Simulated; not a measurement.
The coordinates of a crystal:

```cif
data_structure
_symmetry_space_group_name_H-M 'P 1'
_symmetry_Int_Tables_number 1
_cell_length_a 3.2893
_cell_length_b 3.2893
_cell_length_c 3.3321
_cell_angle_alpha 90.000
_cell_angle_beta 90.000
_cell_angle_gamma 120.000
_cell_volume 31.22
loop_
_atom_site_label
_atom_site_type_symbol
_atom_site_fract_x
_atom_site_fract_y
_atom_site_fract_z
_atom_site_occupancy
Hf1 Hf 0.00000 0.00000 0.00000 1
S1 S 0.66667 0.33333 0.50000 1
```

What would you see if this were drawn?

Answer. Its composition is HfS. Space group: P-6m2 (No. 187). Lattice: primitive hexagonal. This arrangement goes by the name tungsten carbide (WC) type. With Z = 1, the cell contains 1 Hf, 1 S. Each Hf is bonded to six S in a trigonal prismatic arrangement at 2.53 Å. About every S there are six Hf in a trigonal prismatic arrangement at 2.53 Å. Not all metal-metal contacts are counted. The bonds build a three-dimensional framework.

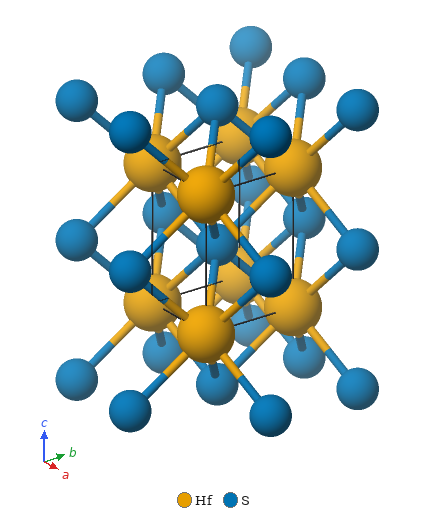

Drawn in the ball-and-stick manner and seen slightly off an axis. Lines trace the edges of the conventional unit cell. The bonded neighbours beyond the faces are included. Colours: hafnium orange, sulfur blue.

The cell started as a structure listed in the Materials Project. The cell was then strained or its atoms displaced on purpose. It went into a calculation with the program.

At this level of theory the cell isn't at rest (compressed, at 8 GPa), so its distances can differ from those at equilibrium, the more so the softer the solid.

The LDA single point behind this (2 atoms in its input) took 17 s of wall time on one thread (processor not recorded). The program was a development build.
